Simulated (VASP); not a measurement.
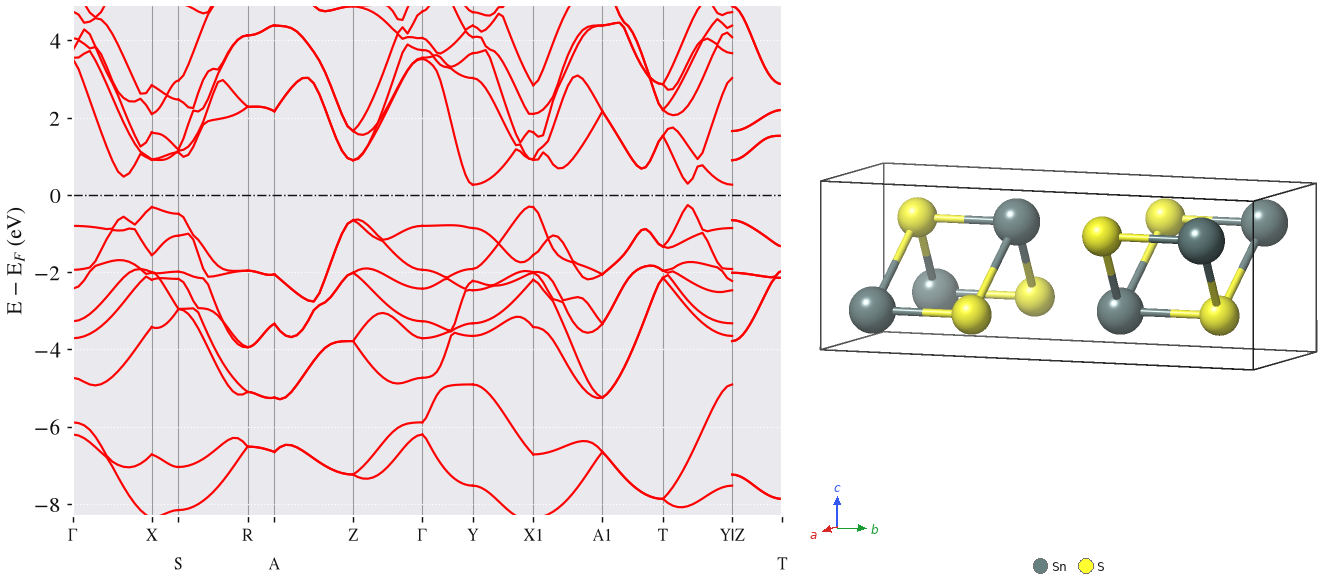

Band structure, beside the structure. Energies are counted from the Fermi level, put mid-gap where there is a gap.

Structure: SnS, space group Cmcm (No. 63), 4 atoms in the primitive cell; a = 6.10 Å, b = 6.10 Å, c = 4.18 Å, α = 90.00°, β = 90.00°, γ = 140.27°.

VASP 6.6.1; LDA, VASP PAW LDA potentials, release 64 (Sn_d, S), no spin polarisation, no spin-orbit coupling, 8×8×8 k mesh, 520 eV cutoff, Gaussian smearing of 0.02 eV.

Is there a gap? Give its size, its kind and where the band edges lie.

Answer. The bands leave a gap. The gap along this path is 0.53 eV, from the valence-band top between T and Y to the conduction-band bottom at Y; the smallest direct gap, between T and Y, is only slightly larger at 0.55 eV. At X the top valence band lies only 0.05 eV lower.

What are the direct gaps at X, A and Y?

Answer. The direct gaps are 1.22 eV at X, 4.22 eV at A and 1.12 eV at Y.

How much do the top valence band and the lowest conduction band disperse along the path?

Answer. The top valence band spans 2.5 eV and the lowest conduction band 3.3 eV.

The cell was measured hot, at 905 K. Spin-orbit coupling is left out, which matters for Sn. LDA, GGA and most meta-GGA functionals understate gaps. Measurements of this composition are mostly on another form, of space group No. 62. In reduced coordinates of the cell that was run, X is (0.283, 0.283, 0), S is (0, 0.5, 0), R is (0, 0.5, 0.5), A is (0.283, 0.283, 0.5), Z is (0, 0, 0.5), Y is (−0.5, 0.5, 0), X1 is (−0.283, 0.717, 0), A1 is (−0.283, 0.717, 0.5) and T is (−0.5, 0.5, 0.5).

Time and hardware: the LDA band structure behind this (4 atoms in its input) took 8.8 min of wall time on one MPI rank of Intel Xeon 6975P-C (Granite Rapids). Command: `mpirun -np 1 vasp_std > vasp.out`. The host was shared with other jobs.
